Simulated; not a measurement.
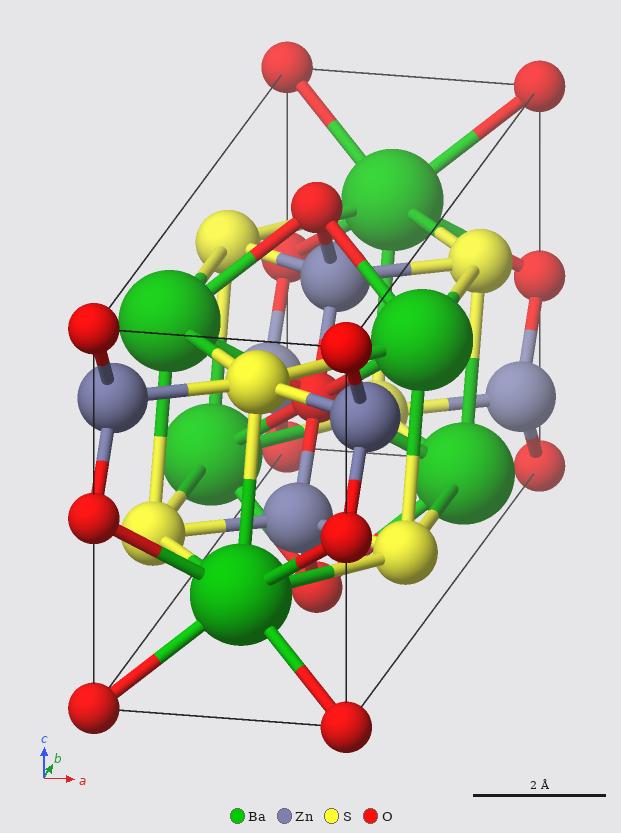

Shown here is a ball-and-stick view of the crystal, taken slightly off an axis. One conventional unit cell is framed, with atoms on its boundary repeated. Cell: a = 3.95 Å, b = 12.83 Å, c = 6.10 Å, α = 90.00°, β = 90.00°, γ = 90.00°.

Shown is a measured structure from the Crystallography Open Database, scaled to 99.3 % of the listed volume, as it stood before any relaxation. The program was used for an electronic-structure calculation on it.

Describe the crystal.

The structure is one of BaZnSO. The lattice is base-centred orthorhombic and the space group Cmcm (No. 63). It has 16 atoms to the cell (4 Ba, 4 Zn, 4 S, 4 O). Zn sits among two S and two O in a distorted tetrahedral arrangement (about 2.3 Å to S, 2.0 Å to O). The coordination shell of S holds five Ba and two Zn (about 3.2 to 3.9 Å to Ba, 2.3 Å to Zn). Each O atom is coordinated by four Ba and two Zn in a distorted octahedral arrangement (about 2.9 Å to Ba, 2.0 Å to Zn). With all bonds counted the structure is a three-dimensional framework. Leaving out the bonds to Ba, what remains is ZnSO layers parallel to (010).

All computed values are from the program, DFT, PAW plane waves, PBE. Settings: E_cut = 420 eV, k-points about 0.26 Å⁻¹ apart, Fermi-Dirac smearing of 0.042 eV, no spin polarisation.

What is the electronic character?

A semiconductor at this level, with a gap of 2.33 eV on the k-mesh.

State the Bader charges by element.

Ba +1.47 e; Zn +0.99 e; S -1.13 e; O -1.33 e.

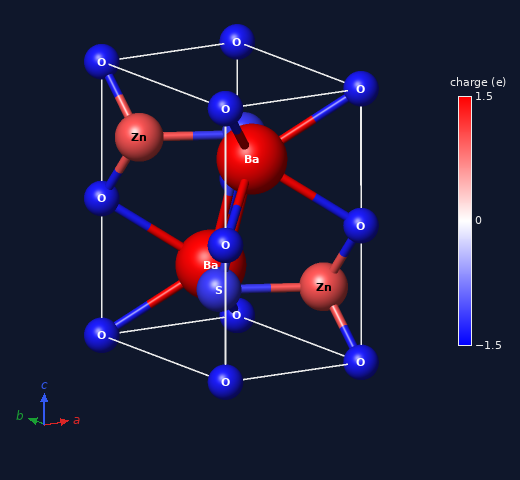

The atoms coloured by those charges. The run's cell of 8 atoms is drawn, so axes and origin can differ from the first picture.

Does this geometry sit at a stationary point of the energy?

No. The largest force is 0.21 eV/Å, on Zn. The pressure is 2.2 GPa, so the cell would expand.

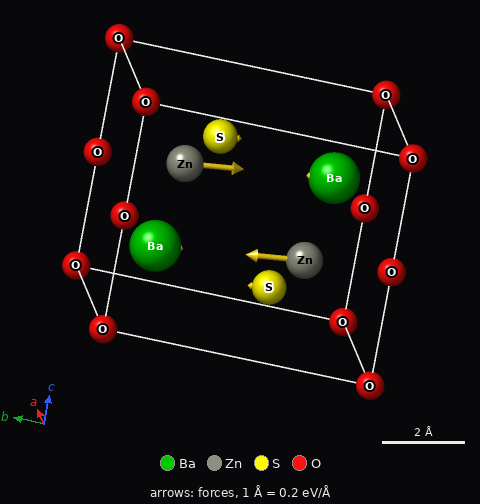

The forces as arrows. The run's cell of 8 atoms is drawn, so axes and origin can differ from the first picture.

Run time: the run behind this (8 atoms in its input) took 90 s on one thread (processor not recorded). The program was a development build.
